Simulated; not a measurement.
# TlBr: 5 runs along one coordinate

System: TlBr (P4/mmm, 2 atoms in the cell).
Method: DFT LDA, scalar-relativistic, plane waves, PAW, no spin polarisation.

The 5 runs differ only in the geometry, by a strain of the cell at fixed fractional positions. Against run 3, the strain is εxx = η and εyy = η. The structure derives from an entry of the Crystallography Open Database.

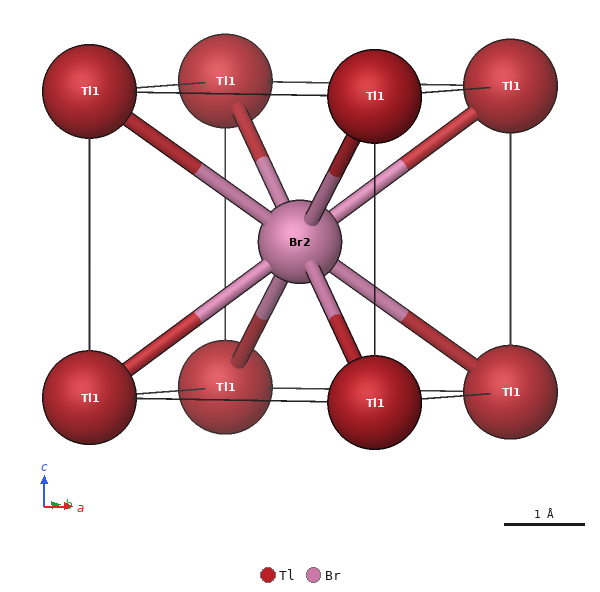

Figure 1. The structure of run 3 (ball-and-stick view of the cell of the calculation, seen at an oblique angle; atoms are numbered from 1 in the order of the input).

**Input of run 3**
```yaml
crystal:
  lattice:
    - [3.97, 0.0, 0.0]
    - [0.0, 3.97, 0.0]
    - [0.0, 0.0, 3.8509]
  atoms:
    - { symbol: Tl, position: [0.0, 0.0, 0.0] }
    - { symbol: Br, position: [0.5, 0.5, 0.5] }
basis:
  ecutwfc: 420
kpoints:
  mp_grid: { grid: [8, 8, 8] }
hamiltonian:
  xc: lda
scf:
  occupations: { method: gaussian, width: 0.05 }
output:
  forces: true
  stress: true
  eigenvalues: true
```

Lattice vectors (Å) and fractional positions of run 3:
```
   3.970000    0.000000    0.000000
   0.000000    3.970000    0.000000
   0.000000    0.000000    3.850900
Tl  0.000000  0.000000  0.000000
Br  0.500000  0.500000  0.500000
```

Run 2 differs from it as follows:
```diff
-    - [3.97, 0.0, 0.0]
-    - [0.0, 3.97, 0.0]
+    - [3.91045, 0.0, 0.0]
+    - [0.0, 3.91045, 0.0]
```

**Results, with one run withheld**

```tsv
run	strain parameter η (%)	free energy per atom, from the lowest run given (meV)	pressure (GPa)	gap on the mesh (eV)
1	−3.0000	0.00	−0.29	1.39
2	−1.5000	?	?	?
3	0.0000	14.66	−1.96	1.42
4	1.5000	29.54	−2.59	1.44
5	3.0000	48.67	−3.11	1.46
```

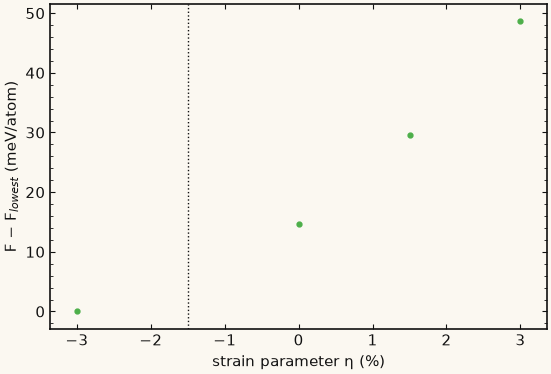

Figure 2. Free energy per atom of the runs given; the dotted line marks run 2.

What should run 2 give?

A quadratic polynomial in the coordinate, fitted to the 4 runs given, misses them by at most 0.17 meV per atom. With x = η − 0.3750, it reads F = 17.985 + 8.9233 x + 1.0631 x² (meV per atom). At run 2 it gives 4.99 meV per atom, and the run itself gives 4.59. The fit has no minimum inside this range. The gap on the mesh goes, without turning, from 1.39 eV in run 1 to 1.46 eV in run 5; run 2 has 1.41 eV. These are gaps of this functional on this mesh, which can miss the band edges; they aren't the measured gap.

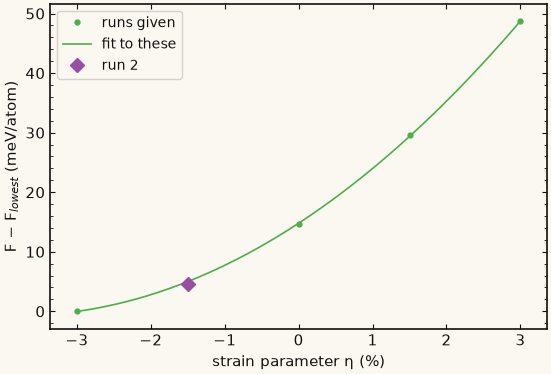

Figure 3. The fit and the withheld run.

**Output, shortened to warnings, some set-up lines, iterations and results (run 2)**
```
Basis set: ecut = 420 eV, 1173 PW (Γ)
Symmetry: 16 space group operations
k-points: 75 of 512
Initial density: superposition of atomic densities (neutral atoms: chi_scale 0, normalization atom), corrected by the library's trained network
[...]
SCF iter   1: F=—  HF=-13841.922934 eV  |F-HF|=—  |Δ(HF+E_count)|=         —  Δρ=4.58e-3  dr2=1.26e-2  ethr=1.77e-3  ⟨swp⟩=6.3  Hψ=6015  notcnv=0
SCF iter   2: F=—  HF=-13841.917124 eV  |F-HF|=—  |Δ(HF+E_count)|=   5.81e-3  Δρ=1.80e-3  dr2=1.04e-3  ethr=6.29e-5  ⟨swp⟩=2.4  Hψ=2439  notcnv=0
SCF iter   3: F=—  HF=-13841.916836 eV  |F-HF|=—  |Δ(HF+E_count)|=   2.87e-4  Δρ=5.25e-4  dr2=1.30e-4  ethr=5.20e-6  ⟨swp⟩=2.3  Hψ=1808  notcnv=0
SCF iter   4: F=—  HF=-13841.916812 eV  |F-HF|=—  |Δ(HF+E_count)|=   2.48e-5  Δρ=1.44e-4  dr2=1.69e-5  ethr=6.52e-7  ⟨swp⟩=2.2  Hψ=1330  notcnv=0
SCF iter   5: F=—  HF=-13841.916809 eV  |F-HF|=—  |Δ(HF+E_count)|=   2.73e-6  Δρ=1.99e-5  dr2=1.18e-7  ethr=8.47e-8  ⟨swp⟩=2.7  Hψ=1775  notcnv=0
SCF iter   6: F=-13841.916809 eV  HF=-13841.916809 eV  |F-HF|=8.04e-10  |Δ(HF+E_count)|=   8.95e-9  Δρ=1.79e-6  dr2=1.23e-9  ethr=5.00e-10  ⟨swp⟩=6.3  Hψ=4965  notcnv=0
SCF 1 converged in 6 iterations: F = -13841.916809 eV  dr2 = 1.23e-9
SCF converged after 6 iterations
Free energy (F): -13841.916809 eV
Harris-Foulkes:  -13841.916809 eV  (|F-HF|=8.04e-10)
Internal energy: -13841.916809 eV  (E = F + TS)
E sigma→0 (E₀):  -13841.916809 eV
Fermi energy:    6.477066 eV
--- Per-component energies (eV) ---
  E_band       = -33.322066
  E_kinetic    = 465.258495
  E_local      = -1177.691420  (includes V_loc(G=0)·N_el)
  E_nonlocal   = 393.776130
  E_hartree    = 408.558956
  E_xc         = -490.359391
  E_vxc        = -247.991352  (∫ρ·V_xc dr)
  E_paw        = -12026.779645  (= ΣΔE_a)
  E_vpaw       = -283.792748  (= ΣTr[D̂ρ^β])
  E_aug_tail   = 0.000032  (compensation charges beyond the density's cutoff)
  E_ewald      = -1414.744916
  E_core_change = 0.064950  (= ΣΔE_core)
  E_smearing   = -0.000000  (= −TS)
  E_closure    = 0.000000  (closes the sum)
  Σ components = -13841.916809   (vs F -13841.916809, Δ=0.00e0)
--- Forces (eV/Å), atoms counted from 1 ---
  atom   1  Tl     0.00000000    -0.00000000     0.00000000
  atom   2  Br     0.00000000     0.00000000     0.00000000
  max |Σ_I F_I| component: 7.89e-31 eV/Å
--- Stress (GPa, compression-positive) ---
       -1.329931       0.000000       0.000000
        0.000000      -1.329931       0.000000
        0.000000       0.000000      -0.946798
  P = ⅓ Tr σ = -1.2022 GPa (-12.022 kbar)
```

Notes: Spin–orbit coupling is left out, which matters for Tl.

Run times: 5 timed runs behind this (LDA single point; inputs of 2 atoms) needed 1.5 to 3.2 s of wall time each (median 3 s), on one thread (processor not recorded). The program was a development build.
